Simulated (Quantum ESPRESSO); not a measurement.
NiSi$_{2}$: relaxation of cell and atoms (part 1 of 2)

NiSi$_{2}$ (Fm-3m, 3 atoms in the cell), computed with Kohn-Sham DFT of a periodic cell, PBEsol, GBRV 1.5 PBEsol, spin-polarised (Quantum ESPRESSO 7.5).

The structure derives from an entry of the Crystallography Open Database.

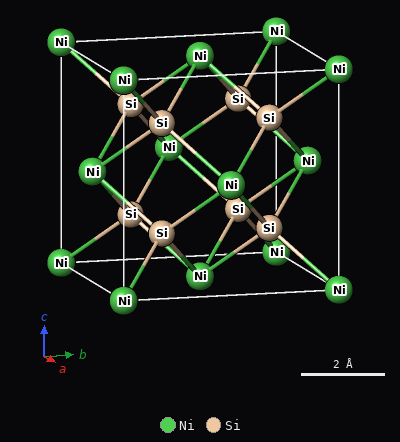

Fig. 1: The structure as given in the input (ball-and-stick view of the cell 4 times as large as that of the calculation, set on its symmetry axes, seen slightly off an axis). An atom can appear more than once, as a periodic image.

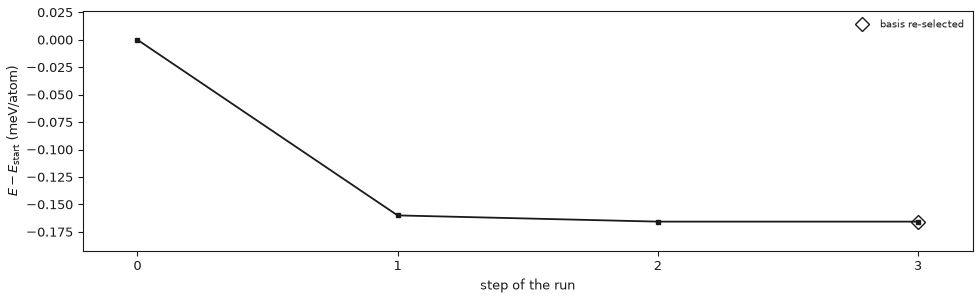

Fig. 2: Progress of the relaxation, step by step (steps are counted from 0). The atoms keep their places relative to the cell (all moves are under 0.005 Å). After 2 geometry steps the energy has fallen by 0.2 meV per atom. All forces vanish by symmetry, so only the cell relaxes. A last SCF at the same geometry on a re-selected plane-wave basis shifts the energy by next to nothing (0.0 meV per atom).

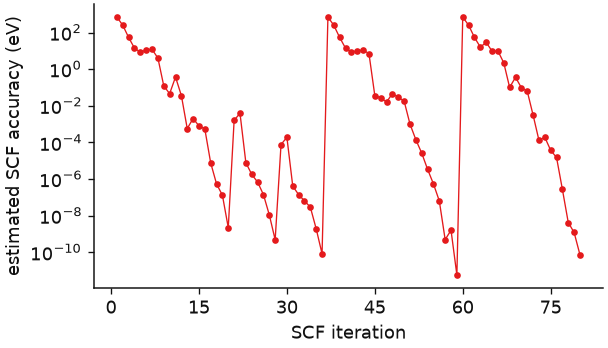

Fig. 3: Convergence of the self-consistent field: estimated SCF accuracy against the iteration. The field takes 80 iterations in all.

The input and output of the run follow.

## Input file
```
&CONTROL
  calculation = 'vc-relax'
  prefix = 'pwscf'
  outdir = './tmp'
  pseudo_dir = './pseudo'
  tprnfor = .true.
  tstress = .true.
  disk_io = 'low'
  nstep = 40
  forc_conv_thr = 0.0004
  etot_conv_thr = 1d-05
/
&SYSTEM
  ibrav = 0
  nat = 3
  ntyp = 2
  ecutwfc = 45
  ecutrho = 360
  nbnd = 23
  occupations = 'smearing'
  smearing = 'fd'
  degauss = 0.00367493
  nspin = 2
  starting_magnetization(1) = 0.0556
  starting_magnetization(2) = 0
/
&ELECTRONS
  conv_thr = 6d-10
  electron_maxstep = 120
  mixing_beta = 0.3
/
&IONS
  ion_dynamics = 'bfgs'
/
&CELL
  cell_dynamics = 'bfgs'
  press = 0
  press_conv_thr = 0.3
/
ATOMIC_SPECIES
Ni    58.6934 ni_pbesol_v1.4.uspp.F.UPF
Si    28.0850 si_pbesol_v1.uspp.F.UPF
CELL_PARAMETERS angstrom
   0.0000000000    2.7030000000    2.7030000000
   2.7030000000    0.0000000000    2.7030000000
   2.7030000000    2.7030000000    0.0000000000
ATOMIC_POSITIONS crystal
Ni     0.0000000000    0.0000000000    0.0000000000
Si     0.7500000000    0.7500000000    0.7500000000
Si     0.2500000000    0.2500000000    0.2500000000
K_POINTS automatic
9 9 9 0 0 0
```

Run as:
```bash
OMP_NUM_THREADS=1 mpirun -n 2 pw.x -nk 2 -in pw.in > pw.out
```

## Output
```
This program is part of the open-source Quantum ESPRESSO suite
     for quantum simulation of materials; please cite
         "P. Giannozzi et al., J. Phys.:Condens. Matter 21 395502 (2009);
         "P. Giannozzi et al., J. Phys.:Condens. Matter 29 465901 (2017);
         "P. Giannozzi et al., J. Chem. Phys. 152 154105 (2020);
          URL
     in publications or presentations arising from this work. More details at

     Message from routine setup:
     using ibrav=0 with symmetry is DISCOURAGED, use correct ibrav instead

     K-points division:     npool     =       2
     Subspace diagonalization in iterative solution of the eigenvalue problem:
     a serial algorithm will be used

     G-vector sticks info
     --------------------
     sticks:   dense  smooth     PW     G-vecs:    dense   smooth      PW
     Sum        1285     649    199                30731    10969    1917

     Using Slab Decomposition

     bravais-lattice index     =            0
     lattice parameter (alat)  =       7.2237  a.u.
     unit-cell volume          =     266.5414 (a.u.)^3
     number of atoms/cell      =            3
     number of atomic types    =            2
     number of electrons       =        26.00
     number of Kohn-Sham states=           23
     kinetic-energy cutoff     =      45.0000  Ry
     charge density cutoff     =     360.0000  Ry
     scf convergence threshold =      6.0E-10
     mixing beta               =       0.3000
     number of iterations used =            8  plain     mixing
     energy convergence thresh.=      1.0E-05
     force convergence thresh. =      4.0E-04
     press convergence thresh. =      3.0E-01
     Exchange-correlation= SLA  PW   PSX  PSC
                           (   1   4  10   8   0   0   0)
     nstep                     =           40

     celldm(1)=   7.223703  celldm(2)=   0.000000  celldm(3)=   0.000000
     celldm(4)=   0.000000  celldm(5)=   0.000000  celldm(6)=   0.000000

     crystal axes: (cart. coord. in units of alat)
               a(1) = (   0.000000   0.707107   0.707107 )
               a(2) = (   0.707107   0.000000   0.707107 )
               a(3) = (   0.707107   0.707107   0.000000 )

     reciprocal axes: (cart. coord. in units 2 pi/alat)
               b(1) = ( -0.707107  0.707107  0.707107 )
               b(2) = (  0.707107 -0.707107  0.707107 )
               b(3) = (  0.707107  0.707107 -0.707107 )

     PseudoPot. # 1 for Ni read from file:
     ni_pbesol_v1.4.uspp.F.UPF
     Pseudo is Ultrasoft + core correction, Zval = 18.0
     Generated by new atomic code, or converted to UPF format
     Using radial grid of  865 points,  6 beta functions with:
                l(1) =   0
                l(2) =   0
                l(3) =   1
                l(4) =   1
                l(5) =   2
                l(6) =   2
     Q(r) pseudized with 10 coefficients,  rinner =    0.980   0.980   0.980
                                                       0.980   0.980

     PseudoPot. # 2 for Si read from file:
     si_pbesol_v1.uspp.F.UPF
     Pseudo is Ultrasoft + core correction, Zval =  4.0
     Generated by new atomic code, or converted to UPF format
     Using radial grid of  899 points,  6 beta functions with:
                l(1) =   0
                l(2) =   0
                l(3) =   1
                l(4) =   1
                l(5) =   2
                l(6) =   2
     Q(r) pseudized with  8 coefficients,  rinner =    0.900   0.900   0.900
                                                       0.900   0.900

     atomic species   valence    mass     pseudopotential
     Ni               18.00    58.69340     Ni( 1.00)
     Si                4.00    28.08500     Si( 1.00)

     Starting magnetic structure
     atomic species   magnetization
     Ni              0.056
     Si              0.000

     48 Sym. Ops., with inversion, found

   Cartesian axes

     site n.     atom                  positions (alat units)
         1        Ni     tau(   1) = (   0.0000000   0.0000000   0.0000000  )
         2        Si     tau(   2) = (   1.0606602   1.0606602   1.0606602  )
         3        Si     tau(   3) = (   0.3535534   0.3535534   0.3535534  )

     number of k points=    35  Fermi-Dirac smearing, width (Ry)=  0.0037
                       cart. coord. in units 2pi/alat
        k(    1) = (   0.0000000   0.0000000   0.0000000), wk =   0.0013717
        k(    2) = (   0.0785674   0.0785674  -0.0785674), wk =   0.0109739
        k(    3) = (   0.1571348   0.1571348  -0.1571348), wk =   0.0109739
        k(    4) = (   0.2357023   0.2357023  -0.2357023), wk =   0.0109739
        k(    5) = (   0.3142697   0.3142697  -0.3142697), wk =   0.0109739
        k(    6) = (   0.1571348   0.0000000  -0.0000000), wk =   0.0082305
        k(    7) = (   0.2357023   0.0785674  -0.0785674), wk =   0.0329218
        k(    8) = (   0.3142697   0.1571348  -0.1571348), wk =   0.0329218
        k(    9) = (   0.3928371   0.2357023  -0.2357023), wk =   0.0329218
        k(   10) = (  -0.2357023  -0.3928371   0.3928371), wk =   0.0329218
        k(   11) = (  -0.1571348  -0.3142697   0.3142697), wk =   0.0329218
        k(   12) = (  -0.0785674  -0.2357023   0.2357023), wk =   0.0329218
        k(   13) = (  -0.0000000  -0.1571348   0.1571348), wk =   0.0164609
        k(   14) = (   0.3142697   0.0000000  -0.0000000), wk =   0.0082305
        k(   15) = (   0.3928371   0.0785674  -0.0785674), wk =   0.0329218
        k(   16) = (   0.4714045   0.1571348  -0.1571348), wk =   0.0329218
        k(   17) = (  -0.1571348  -0.4714045   0.4714045), wk =   0.0329218
        k(   18) = (  -0.0785674  -0.3928371   0.3928371), wk =   0.0329218
        k(   19) = (  -0.0000000  -0.3142697   0.3142697), wk =   0.0164609
        k(   20) = (   0.4714045   0.0000000  -0.0000000), wk =   0.0082305
        k(   21) = (   0.5499719   0.0785674  -0.0785674), wk =   0.0329218
        k(   22) = (  -0.0785674  -0.5499719   0.5499719), wk =   0.0329218
        k(   23) = (  -0.0000000  -0.4714045   0.4714045), wk =   0.0164609
        k(   24) = (   0.6285394   0.0000000  -0.0000000), wk =   0.0082305
        k(   25) = (  -0.0000000  -0.6285394   0.6285394), wk =   0.0164609
        k(   26) = (   0.3142697   0.1571348  -0.0000000), wk =   0.0329218
        k(   27) = (   0.3928371   0.2357023  -0.0785674), wk =   0.0658436
        k(   28) = (  -0.2357023  -0.3928371   0.5499719), wk =   0.0658436
        k(   29) = (   0.4714045   0.1571348  -0.0000000), wk =   0.0329218
        k(   30) = (  -0.1571348  -0.4714045   0.6285394), wk =   0.0658436
        k(   31) = (  -0.0785674  -0.3928371   0.5499719), wk =   0.0658436
        k(   32) = (   0.0000000  -0.3142697   0.4714045), wk =   0.0329218
        k(   33) = (  -0.0785674  -0.5499719   0.7071068), wk =   0.0329218
        k(   34) = (  -0.0000000  -0.4714045   0.6285394), wk =   0.0329218
        k(   35) = (  -0.0785674  -0.3928371   0.7071068), wk =   0.0329218

     Dense  grid:    30731 G-vectors     FFT dimensions: (  45,  45,  45)

     Smooth grid:    10969 G-vectors     FFT dimensions: (  32,  32,  32)

     Check: negative core charge=   -0.000002
     Generating pointlists ...
     new r_m :   0.2526 (alat units)  1.8247 (a.u.) for type    1
     new r_m :   0.2526 (alat units)  1.8247 (a.u.) for type    2

     Initial potential from superposition of free atoms

     starting charge      23.9987, renormalised to      26.0000
     Starting wfcs are   21 randomized atomic wfcs +    2 random wfcs

     Self-consistent Calculation

     iteration #  1     ecut=    45.00 Ry     beta= 0.30
     Davidson diagonalization with overlap
     ethr =  1.00E-02,  avg # of iterations =  5.5

     total energy              =    -345.66812371 Ry
     estimated scf accuracy    <      51.40460614 Ry

     total magnetization       =     0.05 Bohr mag/cell
     absolute magnetization    =     0.10 Bohr mag/cell

     iteration #  2     ecut=    45.00 Ry     beta= 0.30
     Davidson diagonalization with overlap
     ethr =  1.00E-02,  avg # of iterations =  3.0

     total energy              =    -362.16209538 Ry
     estimated scf accuracy    <      18.22057269 Ry

     total magnetization       =     0.02 Bohr mag/cell
     absolute magnetization    =     0.05 Bohr mag/cell

     iteration #  3     ecut=    45.00 Ry     beta= 0.30
     Davidson diagonalization with overlap
     ethr =  1.00E-02,  avg # of iterations =  2.0

     total energy              =    -362.36376763 Ry
     estimated scf accuracy    <       3.98969900 Ry

     total magnetization       =     0.03 Bohr mag/cell
     absolute magnetization    =     0.06 Bohr mag/cell

     iteration #  4     ecut=    45.00 Ry     beta= 0.30
     Davidson diagonalization with overlap
     ethr =  1.00E-02,  avg # of iterations =  1.0

     total energy              =    -362.48916540 Ry
     estimated scf accuracy    <       1.02712167 Ry

     total magnetization       =     0.08 Bohr mag/cell
     absolute magnetization    =     0.11 Bohr mag/cell

     iteration #  5     ecut=    45.00 Ry     beta= 0.30
     Davidson diagonalization with overlap
     ethr =  3.95E-03,  avg # of iterations =  1.1

     total energy              =    -362.13801560 Ry
     estimated scf accuracy    <       0.61962019 Ry

     total magnetization       =     0.08 Bohr mag/cell
     absolute magnetization    =     0.15 Bohr mag/cell

     iteration #  6     ecut=    45.00 Ry     beta= 0.30
     Davidson diagonalization with overlap
     ethr =  2.38E-03,  avg # of iterations =  2.4

     total energy              =    -362.39557670 Ry
     estimated scf accuracy    <       0.79615180 Ry

     total magnetization       =     0.04 Bohr mag/cell
     absolute magnetization    =     0.09 Bohr mag/cell

     iteration #  7     ecut=    45.00 Ry     beta= 0.30
     Davidson diagonalization with overlap
     ethr =  2.38E-03,  avg # of iterations =  1.0

     total energy              =    -362.32779651 Ry
     estimated scf accuracy    <       0.85058638 Ry

     total magnetization       =     0.04 Bohr mag/cell
     absolute magnetization    =     0.09 Bohr mag/cell

     iteration #  8     ecut=    45.00 Ry     beta= 0.30
     Davidson diagonalization with overlap
     ethr =  2.38E-03,  avg # of iterations =  1.0

     total energy              =    -362.28594205 Ry
     estimated scf accuracy    <       0.29178951 Ry

     total magnetization       =     0.05 Bohr mag/cell
     absolute magnetization    =     0.09 Bohr mag/cell

     iteration #  9     ecut=    45.00 Ry     beta= 0.30
     Davidson diagonalization with overlap
     ethr =  1.12E-03,  avg # of iterations =  1.0

     total energy              =    -362.30486159 Ry
     estimated scf accuracy    <       0.00862924 Ry

     total magnetization       =     0.02 Bohr mag/cell
     absolute magnetization    =     0.04 Bohr mag/cell

     iteration # 10     ecut=    45.00 Ry     beta= 0.30
     Davidson diagonalization with overlap
     ethr =  3.32E-05,  avg # of iterations =  2.4

     total energy              =    -362.30590870 Ry
     estimated scf accuracy    <       0.00340027 Ry

     total magnetization       =     0.02 Bohr mag/cell
     absolute magnetization    =     0.04 Bohr mag/cell

[... 60 further cycles ...]
     iteration # 12     ecut=    45.00 Ry     beta= 0.30
     Davidson diagonalization with overlap
     ethr =  2.75E-05,  avg # of iterations =  1.0

     total energy              =    -362.30410455 Ry
     estimated scf accuracy    <       0.00463102 Ry

     total magnetization       =     0.00 Bohr mag/cell
     absolute magnetization    =     0.00 Bohr mag/cell

     iteration # 13     ecut=    45.00 Ry     beta= 0.30
     Davidson diagonalization with overlap
     ethr =  1.78E-05,  avg # of iterations =  1.0

     total energy              =    -362.30433259 Ry
     estimated scf accuracy    <       0.00022542 Ry

     total magnetization       =     0.00 Bohr mag/cell
     absolute magnetization    =     0.00 Bohr mag/cell

     iteration # 14     ecut=    45.00 Ry     beta= 0.30
     Davidson diagonalization with overlap
     ethr =  8.67E-07,  avg # of iterations =  2.1

     total energy              =    -362.30435283 Ry
     estimated scf accuracy    <       0.00000931 Ry

     total magnetization       =     0.00 Bohr mag/cell
     absolute magnetization    =     0.00 Bohr mag/cell

     iteration # 15     ecut=    45.00 Ry     beta= 0.30
     Davidson diagonalization with overlap
     ethr =  3.58E-08,  avg # of iterations =  2.0

     total energy              =    -362.30435356 Ry
     estimated scf accuracy    <       0.00001388 Ry

     total magnetization       =     0.00 Bohr mag/cell
     absolute magnetization    =     0.00 Bohr mag/cell

     iteration # 16     ecut=    45.00 Ry     beta= 0.30
     Davidson diagonalization with overlap
     ethr =  3.58E-08,  avg # of iterations =  1.0

     total energy              =    -362.30435380 Ry
     estimated scf accuracy    <       0.00000269 Ry

     total magnetization       =     0.00 Bohr mag/cell
     absolute magnetization    =     0.00 Bohr mag/cell

     iteration # 17     ecut=    45.00 Ry     beta= 0.30
     Davidson diagonalization with overlap
     ethr =  1.04E-08,  avg # of iterations =  1.0

     total energy              =    -362.30435364 Ry
     estimated scf accuracy    <       0.00000110 Ry

     total magnetization       =     0.00 Bohr mag/cell
     absolute magnetization    =     0.00 Bohr mag/cell

     iteration # 18     ecut=    45.00 Ry     beta= 0.30
     Davidson diagonalization with overlap
     ethr =  4.23E-09,  avg # of iterations =  1.0

     total energy              =    -362.30435372 Ry
     estimated scf accuracy    <       0.00000002 Ry

     total magnetization       =     0.00 Bohr mag/cell
     absolute magnetization    =     0.00 Bohr mag/cell

     iteration # 19     ecut=    45.00 Ry     beta= 0.30
     Davidson diagonalization with overlap
     ethr =  6.92E-11,  avg # of iterations =  3.2

     total energy              =    -362.30435372 Ry
     estimated scf accuracy    <          3.1E-10 Ry

     total magnetization       =     0.00 Bohr mag/cell
     absolute magnetization    =     0.00 Bohr mag/cell

     iteration # 20     ecut=    45.00 Ry     beta= 0.30
     Davidson diagonalization with overlap
     ethr =  1.18E-12,  avg # of iterations =  3.7

     total energy              =    -362.30435372 Ry
     estimated scf accuracy    <          9.0E-11 Ry

     total magnetization       =     0.00 Bohr mag/cell
     absolute magnetization    =     0.00 Bohr mag/cell

     iteration # 21     ecut=    45.00 Ry     beta= 0.30
     Davidson diagonalization with overlap
     ethr =  3.46E-13,  avg # of iterations =  1.1

     Magnetic moment per site  (integrated on atomic sphere of radius R)
     atom   1 (R=0.253)  charge= 16.5920  magn=  0.0000
     atom   2 (R=0.253)  charge=  1.7648  magn=  0.0000
     atom   3 (R=0.253)  charge=  1.7648  magn=  0.0000

     End of self-consistent calculation

 ------ SPIN UP ------------

          k = 0.0000 0.0000 0.0000 (  1363 PWs)   bands (ev):

   -91.2216 -51.7726 -51.7726 -51.7726  -0.7685   7.9020   7.9020   7.9020
     9.6109   9.6109  12.8989  14.8940  14.8940  14.8940  15.3874  15.3874
    15.3874  17.8555  17.8555  17.8555  20.1049  20.1049  22.1125

          k = 0.0787 0.0787-0.0787 (  1363 PWs)   bands (ev):

   -91.2216 -51.7727 -51.7726 -51.7726  -0.5844   7.5366   7.9599   7.9599
     9.5774   9.5774  12.4716  13.7690  14.1319  14.1319  16.1044  16.1044
    17.0661  17.3568  17.3568  17.5755  21.2385  21.2385  22.9548

          k = 0.1574 0.1574-0.1574 (  1357 PWs)   bands (ev):

   -91.2216 -51.7730 -51.7727 -51.7727  -0.0378   6.5425   8.1050   8.1050
     9.5292   9.5292  10.9850  13.2367  13.2367  14.1224  15.7910  15.7910
    16.7594  18.1919  18.1919  18.8854  23.3406  23.3406  25.2181

          k = 0.2361 0.2361-0.2361 (  1356 PWs)   bands (ev):

   -91.2216 -51.7734 -51.7727 -51.7727   0.8514   5.1250   8.2501   8.2501
     9.5867   9.5867   9.9334  12.3908  12.3908  14.6083  15.2598  15.2598
    16.1491  19.8964  19.8964  20.5630  25.6776  25.6776  26.9773

          k = 0.3148 0.3148-0.3148 (  1362 PWs)   bands (ev):

   -91.2216 -51.7737 -51.7728 -51.7728   2.0221   3.5991   8.3166   8.3166
     9.4525   9.7588   9.7588  11.7829  11.7829  14.8610  15.0108  15.0108
    15.8223  21.7909  21.7909  22.4489  24.8483  24.8483  24.9743

          k = 0.1574 0.0000-0.0000 (  1355 PWs)   bands (ev):

   -91.2216 -51.7727 -51.7726 -51.7726  -0.5231   7.5567   7.9257   7.9257
     9.4543   9.6575  12.8368  13.2244  13.2244  14.3491  15.6930  16.2557
    17.3503  17.3503  18.1992  18.1992  20.1723  21.9844  23.1756

          k = 0.2361 0.0787-0.0787 (  1350 PWs)   bands (ev):

   -91.2216 -51.7730 -51.7727 -51.7727  -0.0973   6.8885   8.0014   8.0525
     9.2797   9.6858  11.4538  12.4374  13.0347  13.8494  15.9605  16.2200
    17.3077  17.8431  19.0134  19.2194  21.4567  23.5294  24.8439

          k = 0.3148 0.1574-0.1574 (  1348 PWs)   bands (ev):

   -91.2216 -51.7733 -51.7728 -51.7727   0.6782   5.6861   8.1404   8.1892
     9.1953   9.7384  10.1294  11.7865  12.2776  13.9063  16.2327  16.4197
    16.9420  17.6665  20.6501  21.0074  23.6585  25.5903  27.0015

          k = 0.3935 0.2361-0.2361 (  1356 PWs)   bands (ev):
```

Cost: the PBEsol cell relaxation behind this (3 atoms in its input) took 2.6 min on 2 MPI ranks of Intel Xeon Platinum 8259CL (Skylake/Cascade Lake). The host was shared, so the time is rough.
